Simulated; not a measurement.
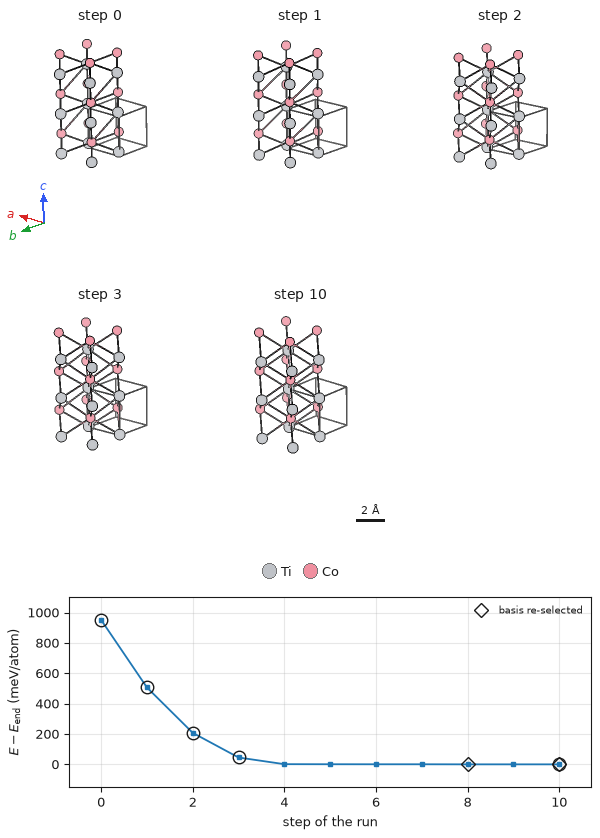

Frames of a relaxation of crystalline TiCo (set up in P1), marked on the history of the run. A ball-and-stick model of the cell of the calculation, repeated 2 × 2 × 3 with one cell outlined, seen from a free direction.

Case: all atoms moved at random, sigma 0.4 Å for each component, cell strained at random, sigma 0.03; relaxed back.

All numbers below come from DFT PBEsol, scalar-relativistic, plane waves, PAW. (plane-wave cutoff 420 eV; k-point mesh 12 × 12 × 12; occupations gaussian; smearing width 0.15 eV; collinear spin; cell and atoms relaxed; force threshold 0.01 eV/Å; at most 80 steps)

Question: Describe the path.

Answer: The largest moves relative to the cell, 0.37 Å, are those of Ti and Co atoms. Largest moves by element: Ti 0.37 Å, Co 0.37 Å. Cell: a 2.835 → 2.931 Å (+3.4 %), b 2.883 → 2.932 Å (+1.7 %), c 3.056 → 2.936 Å (−3.9 %), α 88.3° → 90.0°, β 90.3° → 90.0°, γ 87.8° → 90.0°. Volume +1.1 %. Near-neighbour distances that change, for instance: Co–Ti 1.771 → 2.540 Å, Co–Ti 3.184 → 2.540 Å, Co–Ti 3.039 → 2.540 Å, Co–Ti 2.858 → 2.540 Å. New near contacts form, among them: Co–Ti (3.18 → 2.54 Å). Among the angles between lasting bonds that change: Co–Ti–Co 148.1° → 180.0°, Ti–Co–Ti 148.1° → 180.0°, Co–Ti–Co 149.5° → 180.0°. The space group (tolerance 0.01 Å) goes from P1 (No. 1) to Pm-3m (No. 221). Over 8 accepted moves (10 points after the start) the energy falls by 952 meV per atom. Largest force component: 4.6 eV/Å at the start, under 0.0001 eV/Å at the end. Pressure: 38.99 GPa at the start and 0.01 GPa at the end. At 2 points the geometry stayed and the basis and grid were re-selected for the new cell (energy shift of 0.4 meV per atom at most each time). The program noted that the starting moments weren't kept. The run may lie on a higher electronic state than the lowest, so the end point isn't shown to be the ground-state structure. Cost: 11 min on 2 threads of AMD EPYC 7R43 64-Core Processor (Zen 3), with other jobs on the host, peak memory 1.2 GiB. Energy changes below include the shifts from bases selected anew. From step 0 to 1: Ti and Co atoms move most (0.08 Å), volume +4.6 %, energy −445 meV per atom. From step 1 to 2: Ti and Co atoms move most (0.13 Å), volume −3.5 %, energy −299 meV per atom. From step 2 to 3: Ti and Co atoms move most (0.07 Å), volume −0.2 %, energy −162 meV per atom. From step 3 to 10: Ti and Co atoms move most (0.07 Å), volume +0.3 %, energy −45.2 meV per atom.
